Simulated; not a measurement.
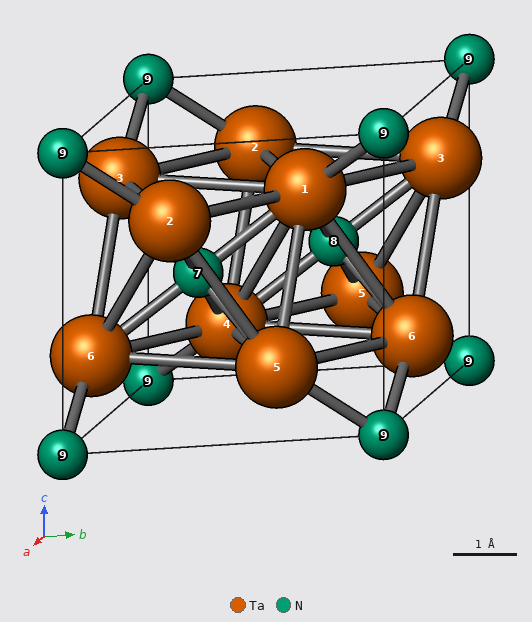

*The input geometry (ball-and-stick view of the cell of the calculation, seen slightly off an axis; atoms are numbered from 1 in the order of the input). An atom can appear more than once, as a periodic image.*

**Run report: Ta$_{2}$N, geometry relaxation**

Ta$_{2}$N (P-31m, 9 atoms in the cell), computed with DFT PBEsol, scalar-relativistic, plane waves, PAW, no spin polarisation.

The structure derives from a Materials Project entry. It belongs to a series of runs on one base structure; here: the database's cell, atoms relaxed. Figures and captions count atoms from 1; the log counts them from 0 in places.

### The program's output
```
Warning: output.stress: scf.convergence.dr2_threshold = 1e-7 eV (the SCF's general default) is looser than the 9e-10 eV advised for a printed stress (1e-10 eV for each atom of the cell: 9). What an SCF threshold leaves in a stress goes as its square root, and in the free energy as the threshold itself, and one threshold admits the most on a small cell: of the crystals measured, under no hybrid functional and no lock of the moments, on runs that ended without the residual-converged pass, on stresses that held no estimate of that error, the worst erred by over 100 MPa in a component at 1e-7 eV an atom and by under 5 at 1e-10. Every solve of this run answers to scf.convergence.dr2_threshold, and the tensor of one is reported: a single SCF on the reported geometry and on this run's grids (its basis.xc_grid and basis.ecutrho_ratio typed), with scf.convergence.dr2_threshold at 9e-10 eV or tighter, prints it and tightens no other solve. Else set scf.convergence.dr2_threshold to 9e-10 eV or tighter. The threshold is an SCF's pass mark: one that does not reach it within its budget of iterations ends unconverged, or closes short of it on a stop that the run arms, and scf.convergence.dr2_threshold's page says what that costs each kind of run
Engine: dft, aarch64-unknown-linux-gnu
Pseudopotentials: kind: paw
Pseudopotential: Ta, paw, valence charge 13, recommended cutoff 420 eV (normal), Ta.paw
Pseudopotential: N, paw, valence charge 5, recommended cutoff 420 eV (normal), N.paw
Functional definition: PBEsol
  exchange = pbesol_x
  correlation = pbesol_c
Crystal: 9 atoms, lattice volume = 119.998 Å³
Basis set: ecut = 420 eV, 2351 PW (Γ), exchange–correlation on 72×72×72 points (8 copies of the dense FFT grid, shifted against one another)
Bands: 56, of which v1, the nominal top of the filled ones, is band 47 counted from 1 (46 counted from 0)
Symmetry: 12 space group operations
Space group: P-31m (ITA 162), of the structure as read, at distance tolerance 4.9e-5 Å
k-points: 131 of 1152
Non-local potential: Ta, projectors of the file, l = 0: 3, l = 1: 2, l = 2: 2, l = 3: 1
Non-local potential: N, projectors of the file, l = 0: 2, l = 1: 2, l = 2: 1
PAW form: soft (Blöchl's): semilocal exchange-correlation on the pseudo side does not see the compensation charge
PAW frozen core: Ta, regenerated for the run's functional, and the local potential with it (the file was generated under x = pbe(κ = 0.804, μ = 0.2195149727645171), c = pbe(β = 0.06672455060314922))
PAW frozen core: N, regenerated for the run's functional, and the local potential with it (the file was generated under x = pbe(κ = 0.804, μ = 0.2195149727645171), c = pbe(β = 0.06672455060314922))
PAW one-centre angular grid: Ta, 590 points (default); XC on 64 Gauss nodes
PAW one-centre angular grid: N, 110 points (default); XC on 64 Gauss nodes
Initial density: superposition of atomic densities (neutral atoms: chi_scale 0, normalization atom), corrected by the library's trained network
Initial wavefunctions: pseudopotential atomic-orbital guess
Functional: x = pbesol(κ = 0.804, μ = 0.12345679012345678), c = pbesol(β = 0.046)
SCF iter   1: F=—  HF=-59983.921533 eV  |F-HF|=—  |Δ(HF+E_count)|=         —  Δρ=9.40e-3  dr2=8.96e-2  ethr=1.77e-3  ⟨swp⟩=6.4  Hψ=29108  notcnv=0
preconditioner: auto → Kerker (q_TF=auto, 2.615 Å⁻¹)  [metal: Δε(μ)=0.006 eV  Ē_g=7.873 eV  σ=0.100 eV  W_gap=0.03  n_scr=28 (ndim 8)  ℏωp=22.7 eV  f_vac=0.000  D(μ)=2.72/eV (n_scr^D=20)]
SCF iter   2: F=—  HF=-59983.904505 eV  |F-HF|=—  |Δ(HF+E_count)|=   1.70e-2  Δρ=3.83e-3  dr2=1.66e-2  ethr=9.64e-5  ⟨swp⟩=2.0  Hψ=10640  notcnv=0
SCF iter   3: F=—  HF=-59983.902557 eV  |F-HF|=—  |Δ(HF+E_count)|=   1.95e-3  Δρ=1.86e-3  dr2=5.02e-3  ethr=1.79e-5  ⟨swp⟩=1.1  Hψ=6993  notcnv=0
SCF iter   4: F=—  HF=-59983.901424 eV  |F-HF|=—  |Δ(HF+E_count)|=   1.13e-3  Δρ=2.67e-4  dr2=1.03e-4  ethr=5.40e-6  ⟨swp⟩=2.0  Hψ=8369  notcnv=0
SCF iter   5: F=—  HF=-59983.901428 eV  |F-HF|=—  |Δ(HF+E_count)|=   4.29e-6  Δρ=9.34e-5  dr2=9.15e-6  ethr=1.11e-7  ⟨swp⟩=2.0  Hψ=9920  notcnv=0
SCF iter   6: F=-59983.901426 eV  HF=-59983.901426 eV  |F-HF|=3.89e-7  |Δ(HF+E_count)|=   1.68e-6  Δρ=2.55e-5  dr2=7.27e-7  ethr=2.69e-9  ⟨swp⟩=11.7  Hψ=30298  notcnv=0
SCF 1 converged in 6 iterations: F = -59983.901426 eV  dr2 = 7.27e-7
  greatest PAW one-centre occupation: 1.000 electrons in one spin orbital (limit 2), on the Ta atom at site 5 (counted from 0), in its partial waves of l = 0
relax step   1: F+E_penalty+E_count = -59983.90142588 eV  Δ(F+E_penalty+E_count) = +0.000e0 eV  max|allowed force component| = 1.347e-1 eV/Å  Δτ_max = 0.0000 Å  (6 SCF iters, dr2 threshold 2.50e-6 eV, accepted)
Initial density: handed on by an earlier stage of this run
Initial wavefunctions: those handed on with the density
iter 1 solved again at ethr=5.02e-5 eV; its pass at ethr=3.10e-3 eV (dr2=4.67e-2 eV) is discarded
SCF iter   1: F=—  HF=-59983.905503 eV  |F-HF|=—  |Δ(HF+E_count)|=         —  Δρ=3.12e-3  dr2=4.24e-2  ethr=5.02e-5  ⟨swp⟩=1.9  Hψ=19269  notcnv=0  defer=345
preconditioner: auto → Kerker (q_TF=auto, 2.615 Å⁻¹)  [metal: Δε(μ)=0.033 eV  Ē_g=7.932 eV  σ=0.100 eV  W_gap=0.18  n_scr=28 (ndim 8)  ℏωp=22.7 eV  f_vac=0.000  D(μ)=2.90/eV (n_scr^D=20)]
SCF iter   2: F=—  HF=-59983.899511 eV  |F-HF|=—  |Δ(HF+E_count)|=   5.99e-3  Δρ=1.92e-3  dr2=1.82e-2  ethr=4.55e-5  ⟨swp⟩=1.0  Hψ=6988  notcnv=0  defer=345
SCF iter   3: F=—  HF=-59983.894900 eV  |F-HF|=—  |Δ(HF+E_count)|=   4.61e-3  Δρ=7.82e-4  dr2=1.22e-3  ethr=1.96e-5  ⟨swp⟩=2.0  Hψ=9396  notcnv=0  defer=345
SCF iter   4: F=—  HF=-59983.894643 eV  |F-HF|=—  |Δ(HF+E_count)|=   2.58e-4  Δρ=1.74e-4  dr2=2.87e-5  ethr=1.31e-6  ⟨swp⟩=2.0  Hψ=9935  notcnv=0  defer=345
SCF iter   5: F=—  HF=-59983.894665 eV  |F-HF|=—  |Δ(HF+E_count)|=   2.18e-5  Δρ=4.12e-5  dr2=3.49e-6  ethr=3.08e-8  ⟨swp⟩=2.2  Hψ=10611  notcnv=0  defer=345
SCF iter   6: F=-59983.894664 eV  HF=-59983.894664 eV  |F-HF|=1.59e-7  |Δ(HF+E_count)|=   7.63e-7  Δρ=1.49e-5  dr2=2.34e-7  ethr=1.22e-9  ⟨swp⟩=12.9  Hψ=31822  notcnv=0
SCF 2 converged in 6 iterations: F = -59983.894664 eV  dr2 = 2.34e-7
relax step   2: F+E_penalty+E_count = -59983.89466361 eV  Δ(F+E_penalty+E_count) = +6.762e-3 eV  max|allowed force component| = 2.333e-1 eV/Å  Δτ_max = 0.0191 Å  (6 SCF iters, dr2 threshold 1.13e-6 eV, rejected (line search))
SCF iter   1: F=—  HF=-59983.908464 eV  |F-HF|=—  |Δ(HF+E_count)|=         —  Δρ=2.08e-3  dr2=1.90e-2  ethr=2.01e-4  ⟨swp⟩=2.0  Hψ=12108  notcnv=0  defer=319
preconditioner: auto → Kerker (q_TF=auto, 2.615 Å⁻¹)  [metal: Δε(μ)=0.005 eV  Ē_g=7.909 eV  σ=0.100 eV  W_gap=0.03  n_scr=28 (ndim 8)  ℏωp=22.7 eV  f_vac=0.000  D(μ)=2.76/eV (n_scr^D=20)]
SCF iter   2: F=—  HF=-59983.905962 eV  |F-HF|=—  |Δ(HF+E_count)|=   2.50e-3  Δρ=1.25e-3  dr2=7.65e-3  ethr=2.05e-5  ⟨swp⟩=1.1  Hψ=8525  notcnv=0  defer=312
SCF iter   3: F=—  HF=-59983.903996 eV  |F-HF|=—  |Δ(HF+E_count)|=   1.97e-3  Δρ=5.22e-4  dr2=6.45e-4  ethr=8.22e-6  ⟨swp⟩=2.0  Hψ=8473  notcnv=0  defer=312
SCF iter   4: F=—  HF=-59983.903854 eV  |F-HF|=—  |Δ(HF+E_count)|=   1.42e-4  Δρ=1.15e-4  dr2=1.71e-5  ethr=6.94e-7  ⟨swp⟩=2.0  Hψ=9925  notcnv=0  defer=312
SCF iter   5: F=—  HF=-59983.903876 eV  |F-HF|=—  |Δ(HF+E_count)|=   2.16e-5  Δρ=3.50e-5  dr2=2.19e-6  ethr=1.83e-8  ⟨swp⟩=2.0  Hψ=9609  notcnv=0  defer=312
SCF iter   6: F=—  HF=-59983.903875 eV  |F-HF|=—  |Δ(HF+E_count)|=   4.69e-7  Δρ=1.08e-5  dr2=1.15e-7  ethr=2.35e-9  ⟨swp⟩=2.0  Hψ=9937  notcnv=0  defer=312
SCF iter   7: F=-59983.903875 eV  HF=-59983.903875 eV  |F-HF|=9.71e-9  |Δ(HF+E_count)|=   1.93e-8  Δρ=3.66e-6  dr2=1.53e-8  ethr=1.08e-10  ⟨swp⟩=11.3  Hψ=29511  notcnv=0
SCF 3 converged in 7 iterations: F = -59983.903875 eV  dr2 = 1.53e-8
relax step   3: F+E_penalty+E_count = -59983.90387543 eV  Δ(F+E_penalty+E_count) = -2.450e-3 eV  max|allowed force component| = 4.247e-3 eV/Å  Δτ_max = 0.0064 Å  (7 SCF iters, accepted)
```

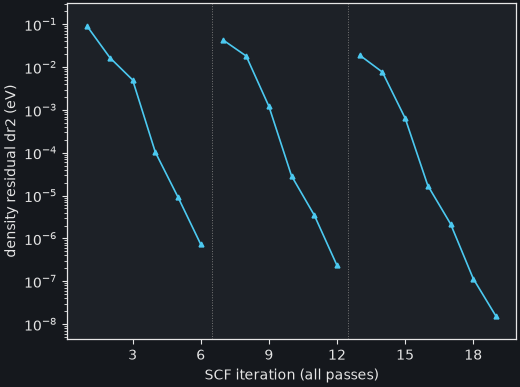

*Convergence of the self-consistent field: density residual dr2 against the SCF iteration. The dotted lines part the SCF passes of the relaxation: geometry steps, rejected trials and re-solves on a re-selected basis.*

The passes take 6, 6 and 7 iterations.

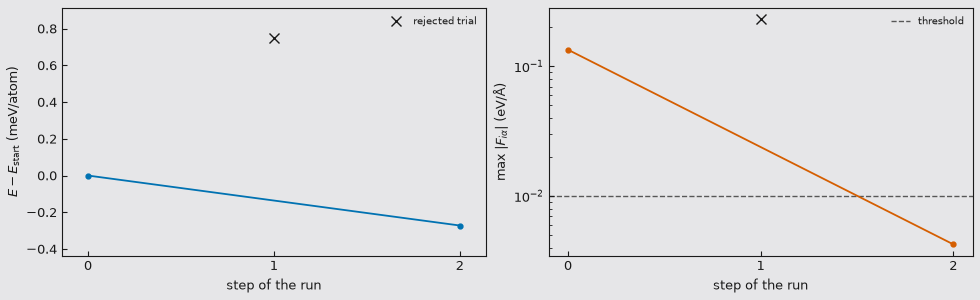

*Progress of the relaxation, step by step (the first geometry is step 0 here and step 1 in the log).*

The largest moves, 0.006 Å, are those of Ta1, Ta2, Ta3, Ta4, Ta5 and Ta6. N stays in place. The cell stays as it was. Distances before and after: Ta1–Ta4 3.005 → 3.018 Å, Ta1–Ta5 3.066 → 3.055 Å, Ta1–Ta2 3.061 → 3.055 Å. The space group stays P-31m (No. 162). The energy falls by 0.3 meV per atom in 2 geometry steps. Largest force component: 0.13 eV/Å at the start, 0.0042 eV/Å at the end. The line search rejected the trial step at point 1 (counted from 0) and went back. (Atoms are counted from 1 in the order of the input.)

```
SCF converged after 7 iterations
Free energy (F): -59983.903875 eV
Harris-Foulkes:  -59983.903875 eV  (|F-HF|=9.71e-9)
Internal energy: -59983.889989 eV  (E = F + TS)
E sigma→0 (E₀):  -59983.896932 eV
Entropy (-TS):   -0.013887 eV (-1.543 meV/atom)
Fermi energy:    19.707823 eV
--- Per-component energies (eV) ---
  E_band       = -515.344038
  E_kinetic    = 2596.317498
  E_local      = -3659.058910  (includes V_loc(G=0)·N_el)
  E_nonlocal   = 238.460358
  E_hartree    = 1258.188434
  E_xc         = -1484.757242
  E_vxc        = -1456.541471  (∫ρ·V_xc dr)
  E_paw        = -50003.893074  (= ΣΔE_a)
  E_vpaw       = -750.900455  (= ΣTr[D̂ρ^β])
  E_aug_tail   = 0.001217  (compensation charges beyond the density's cutoff)
  E_ewald      = -8930.514446
  E_core_change = 1.366175  (= ΣΔE_core)
  E_smearing   = -0.013887  (= −TS)
  E_closure    = 0.000000  (closes the sum)
  Σ components = -59983.903875   (vs F -59983.903875, Δ=0.00e0)
--- Forces (eV/Å), atoms counted from 1 ---
  atom   1  Ta    -0.00212346    -0.00367794    -0.00210731
  atom   2  Ta    -0.00212346     0.00367794    -0.00210731
  atom   3  Ta     0.00424691    -0.00000000    -0.00210731
  atom   4  Ta     0.00212346     0.00367794     0.00210731
  atom   5  Ta     0.00212346    -0.00367794     0.00210731
  atom   6  Ta    -0.00424691     0.00000000     0.00210731
  atom   7  N     -0.00000000     0.00000000    -0.00000000
  atom   8  N      0.00000000    -0.00000000     0.00000000
  atom   9  N     -0.00000000    -0.00000000     0.00000000
  max |Σ_I F_I| component: 3.04e-17 eV/Å
--- Stress (GPa, compression-positive) ---
       -5.226342      -0.000000      -0.000000
        0.000000      -5.226342       0.000000
       -0.000000       0.000000      -5.187718
  P = ⅓ Tr σ = -5.2135 GPa (-52.135 kbar)
--- Band table (eV; the first three rows and the last of 131) ---
  k-point 0: bands = ["-48.6524", "-48.5773", "-48.5640", "-48.5640", "-48.5634", "-48.5634", "-15.9489", "-15.5625", "-15.3996", "-15.3996", "-15.3860", "-15.3860", "-15.3339", "-15.2589", "-15.2220", "-15.1271", "-15.1271", "-15.1097", "-15.1097", "-14.8478", "-14.8478", "-14.7477", "-14.7477", "-14.6995", "1.9751", "3.3987", "3.9991", "11.1356", "12.4803", "12.4803", "12.7552", "12.7552", "13.4003", "13.4003", "13.5243", "13.7226", "13.8259", "16.5624", "17.0448", "17.0448", "17.7255", "17.7255", "18.0635", "18.8865", "19.2370", "19.2370", "19.3493", "19.5871", "19.5871", "20.3982", "20.3982", "21.4262", "21.4262", "22.6297", "22.6324", "23.2382"]
  k-point 1: bands = ["-48.6495", "-48.5802", "-48.5642", "-48.5642", "-48.5632", "-48.5632", "-15.9184", "-15.5505", "-15.4934", "-15.4934", "-15.3185", "-15.3180", "-15.3180", "-15.2778", "-15.2349", "-15.1722", "-15.1722", "-15.0439", "-15.0439", "-14.8399", "-14.8399", "-14.7474", "-14.7474", "-14.7332", "2.0527", "3.4047", "3.9240", "11.1847", "12.0545", "12.0545", "13.1138", "13.1138", "13.3168", "13.4494", "13.4494", "13.5036", "14.3320", "16.6503", "17.1249", "17.1249", "17.7163", "17.7163", "18.0078", "18.7669", "18.9909", "18.9909", "19.3217", "19.8002", "19.8002", "20.6221", "20.6221", "21.3547", "21.3547", "22.2158", "22.6794", "23.1467"]
  k-point 2: bands = ["-48.6415", "-48.5883", "-48.5645", "-48.5645", "-48.5629", "-48.5629", "-15.8326", "-15.5815", "-15.5815", "-15.5165", "-15.3415", "-15.3335", "-15.3335", "-15.2711", "-15.2653", "-15.1405", "-15.1405", "-14.9860", "-14.9860", "-14.8248", "-14.8224", "-14.8224", "-14.7430", "-14.7430", "2.2719", "3.4194", "3.7104", "11.3205", "11.6112", "11.6112", "12.9331", "13.1400", "13.1400", "13.4551", "13.8264", "13.8264", "15.0178", "16.8861", "17.2951", "17.2951", "17.7383", "17.7383", "17.8807", "18.4482", "18.6608", "18.6608", "19.1068", "20.1077", "20.1077", "21.0942", "21.0942", "21.3256", "21.3256", "21.4657", "22.7241", "22.7241"]
  k-point 130: bands = ["-48.6009", "-48.6008", "-48.6008", "-48.5614", "-48.5605", "-48.5605", "-15.6940", "-15.6940", "-15.6264", "-15.4220", "-15.3264", "-15.3264", "-15.3085", "-15.3085", "-15.2702", "-15.0957", "-15.0380", "-15.0380", "-14.9770", "-14.9770", "-14.9061", "-14.7846", "-14.7406", "-14.7406", "3.1298", "3.1298", "3.1689", "11.2807", "11.5402", "11.5402", "13.0140", "13.0140", "13.5422", "13.7591", "13.9414", "13.9414", "15.5645", "15.9256", "15.9256", "16.2900", "16.8085", "16.8085", "17.8941", "17.8941", "18.2056", "19.7798", "19.7798", "20.4206", "21.3987", "21.8125", "21.8125", "22.2374", "22.2374", "22.3181", "23.0895", "23.0895"]
--- Relaxed structure (3 steps of the walk, 2 accepted, 0 SCFs on fresh bases) ---
  F+E_penalty+E_count = -59983.90387543 eV   max|allowed force component| = 4.247e-3 eV/Å
  atoms:
    - { symbol: Ta, position: [0.6670197079862872, 0.6670197079862872, 0.7525303045159706] }
    - { symbol: Ta, position: [0.0, 0.33298029201371276, 0.7525303045159706] }
    - { symbol: Ta, position: [0.33298029201371276, -1.0505149537222641e-20, 0.7525303045159706] }
    - { symbol: Ta, position: [0.33298029201371276, 0.33298029201371276, 0.24746969548402944] }
    - { symbol: Ta, position: [-5.551115123125783e-17, 0.6670197079862872, 0.24746969548402944] }
    - { symbol: Ta, position: [0.6670197079862873, -1.0505149537222646e-20, 0.24746969548402944] }
    - { symbol: N, position: [0.6666666666666666, 0.3333333333333333, 0.5] }
    - { symbol: N, position: [0.3333333333333333, 0.6666666666666666, 0.5] }
    - { symbol: N, position: [3.845151601177827e-21, -1.0505149537222646e-20, 5.853611913025808e-20] }
```

### Trajectory as extended XYZ (Å, eV, eV/Å), 3 frames, from step=1 to step=3
```
9
Lattice="5.2966 0.0000 0.0000 -2.6483 4.5870 0.0000 0.0000 0.0000 4.9392" Properties=species:S:1:pos:R:3:forces:R:3 step=1 energy=-59983.90143
Ta    1.7647    3.0566    3.7223    0.0140   0.0243  -0.1347
Ta   -0.8836    1.5304    3.7223    0.0140  -0.0243  -0.1347
Ta    1.7671    0.0000    3.7223   -0.0280   0.0000  -0.1347
Ta    0.8836    1.5304    1.2169   -0.0140  -0.0243   0.1347
Ta   -1.7647    3.0566    1.2169   -0.0140   0.0243   0.1347
Ta    3.5294    0.0000    1.2169    0.0280   0.0000   0.1347
N     2.6483    1.5290    2.4696    0.0000   0.0000   0.0000
N     0.0000    3.0580    2.4696    0.0000   0.0000   0.0000
N     0.0000    0.0000    0.0000    0.0000   0.0000   0.0000
9
Lattice="5.2966 0.0000 0.0000 -2.6483 4.5870 0.0000 0.0000 0.0000 4.9392" Properties=species:S:1:pos:R:3:forces:R:3 step=2 energy=-59983.89466 accepted=F
Ta    1.7703    3.0662    3.7068   -0.0457  -0.0792   0.2333
Ta   -0.8780    1.5208    3.7068   -0.0457   0.0792   0.2333
Ta    1.7560    0.0000    3.7068    0.0915   0.0000   0.2333
Ta    0.8780    1.5208    1.2324    0.0457   0.0792  -0.2333
Ta   -1.7703    3.0662    1.2324    0.0457  -0.0792  -0.2333
Ta    3.5406    0.0000    1.2324   -0.0915   0.0000  -0.2333
N     2.6483    1.5290    2.4696    0.0000   0.0000   0.0000
N     0.0000    3.0580    2.4696    0.0000   0.0000   0.0000
N     0.0000    0.0000    0.0000    0.0000   0.0000   0.0000
9
Lattice="5.2966 0.0000 0.0000 -2.6483 4.5870 0.0000 0.0000 0.0000 4.9392" Properties=species:S:1:pos:R:3:forces:R:3 step=3 energy=-59983.90388
Ta    1.7665    3.0596    3.7169   -0.0021  -0.0037  -0.0021
Ta   -0.8818    1.5274    3.7169   -0.0021   0.0037  -0.0021
Ta    1.7637    0.0000    3.7169    0.0042   0.0000  -0.0021
Ta    0.8818    1.5274    1.2223    0.0021   0.0037   0.0021
Ta   -1.7665    3.0596    1.2223    0.0021  -0.0037   0.0021
Ta    3.5329    0.0000    1.2223   -0.0042   0.0000   0.0021
N     2.6483    1.5290    2.4696    0.0000   0.0000   0.0000
N     0.0000    3.0580    2.4696    0.0000   0.0000   0.0000
N     0.0000    0.0000    0.0000    0.0000   0.0000   0.0000
```

This output came from the following input.

### Input file
```yaml
crystal:
  lattice:
    - [5.2965720514, 0.0, 0.0]
    - [-2.6482860257, 4.5869659495, 0.0]
    - [0.0, 0.0, 4.9391825701]
  atoms:
    - { symbol: Ta, position: [0.66636167, 0.66636167, 0.75361826] }
    - { symbol: Ta, position: [0.0, 0.33363833, 0.75361826] }
    - { symbol: Ta, position: [0.33363833, 0.0, 0.75361826] }
    - { symbol: Ta, position: [0.33363833, 0.33363833, 0.24638174] }
    - { symbol: Ta, position: [0.0, 0.66636167, 0.24638174] }
    - { symbol: Ta, position: [0.66636167, 0.0, 0.24638174] }
    - { symbol: "N", position: [0.66666667, 0.33333333, 0.5] }
    - { symbol: "N", position: [0.33333333, 0.66666667, 0.5] }
    - { symbol: "N", position: [0.0, 0.0, 0.0] }
basis:
  ecutwfc: 420
kpoints:
  mp_grid: { grid: [12, 12, 8] }
hamiltonian:
  xc: pbesol
scf:
  occupations: { method: gaussian, width: 0.1 }
output:
  forces: true
  stress: true
  eigenvalues: true
relax:
  adjacent_minimum: "off"
  f_tol: 0.01
  max_steps: 40
```

Launched with:
```bash
dft run input.yaml --threads 2 --pin off --max-ram 5120MiB --backend cpu --events-out ev --progress --plain --runs-dir out
```

### Key numbers

- outcome: converged
- space group (tolerance 0.01 Å): P-31m (162)
- electrons treated: 93
- free energy: −59983.9039 eV
- Fermi energy: 19.708 eV
- gap on the k-point mesh: none (metallic)
- pressure: −5.21 GPa
- final volume: 120.00 Å³
- largest force (length of the vector) at the end: 0.005 eV/Å
- final cell: a = 5.297 Å, b = 5.297 Å, c = 4.939 Å, α = 90.00°, β = 90.00°, γ = 120.00°
- hardware: 2 threads of Arm Neoverse V1, 24 GiB of memory available, shared host
- wall time: 1.7 min (CPU time 3.4 min)
- peak memory: 0.82 GiB

### Notes

The program warns: the SCF threshold is looser than advised for the printed stress. Spin–orbit coupling is left out, which matters for Ta. The cell holds an odd number of electrons but the run has no spin polarisation. The cell is under a tension of 5.2 GPa at this level, so it is not at its volume of zero pressure.
